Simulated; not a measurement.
CdWO₄

Input file:

```
crystal:
  lattice:
    - [5.04, 0.0, 0.0]
    - [0.0, 5.8701, 0.0]
    - [-0.1309573182, 0.0, 5.0824131071]
  atoms:
    - { symbol: Cd, position: [0.5, 0.69729, 0.25] }
    - { symbol: Cd, position: [0.5, 0.30271, 0.75] }
    - { symbol: W, position: [0.0, 0.17855, 0.25] }
    - { symbol: W, position: [0.0, 0.82145, 0.75] }
    - { symbol: O, position: [0.2018, 0.0955, 0.9504] }
    - { symbol: O, position: [0.7982, 0.0955, 0.5496] }
    - { symbol: O, position: [0.7982, 0.9045, 0.0496] }
    - { symbol: O, position: [0.2018, 0.9045, 0.4504] }
    - { symbol: O, position: [0.242, 0.3703, 0.3839] }
    - { symbol: O, position: [0.758, 0.3703, 0.1161] }
    - { symbol: O, position: [0.758, 0.6297, 0.6161] }
    - { symbol: O, position: [0.242, 0.6297, 0.8839] }
kpoints:
  mp_grid: { grid: [6, 4, 6] }
hamiltonian:
  xc: pbe
scf:
  occupations: { method: fermi_dirac, width: 0.02 }
relax:
  f_tol: 0.005
  cell: {}
output:
  write_density: true
  write_potential: true
  elf: true
  volumetric_format: npy
```

Run with:

```sh
dft run input.yaml --threads 8 --pin off --max-ram 20275MiB --backend cpu --events-out ev --progress --plain --runs-dir out
```

Below, planes, directions and counts refer to the conventional cell (a = 5.08 Å, b = 6.01 Å, c = 5.12 Å, α = 90.00°, β = 91.17°, γ = 90.00°).

The fields are those of the relaxed geometry.

Space group P2/c; started from the measured structure prototype, which need not be the ambient phase.

All numbers below come from an electronic-structure code, DFT, PBE, plane waves, PAW.

What will maps of the valence pseudo-density and electron localisation function show?

Answer. W–O (1.92 Å): ρ at the midpoint is about 1.1 e/Å³; the ELF peaks at about 0.80 in the valence shell of O, 0.6 Å from its nucleus, and drops to about 0.25 between the two atoms.

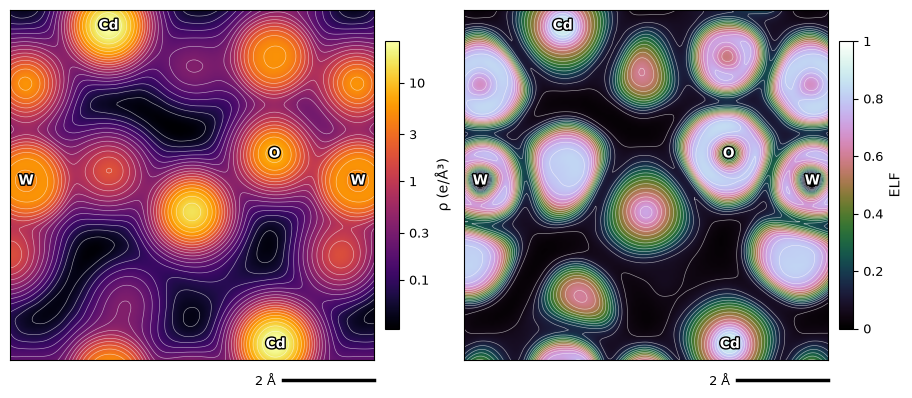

Computed valence pseudo-density and electron localisation function on the (111) plane of the conventional cell, in this order. Atoms just off the plane (Cd, 0.4 Å away, W, 0.4 Å away and O, 0.3 Å away) can leave unmarked features too.

In a PAW calculation such maps are meaningful between the atoms, not at the nuclei.

Timing: a run of the PBE relaxation behind this (12 atoms in its input) took 56 s on 8 threads of Intel Xeon at 2.7 GHz, with a peak memory of 1.1 GiB. The host was shared with other jobs. The program was a development build.
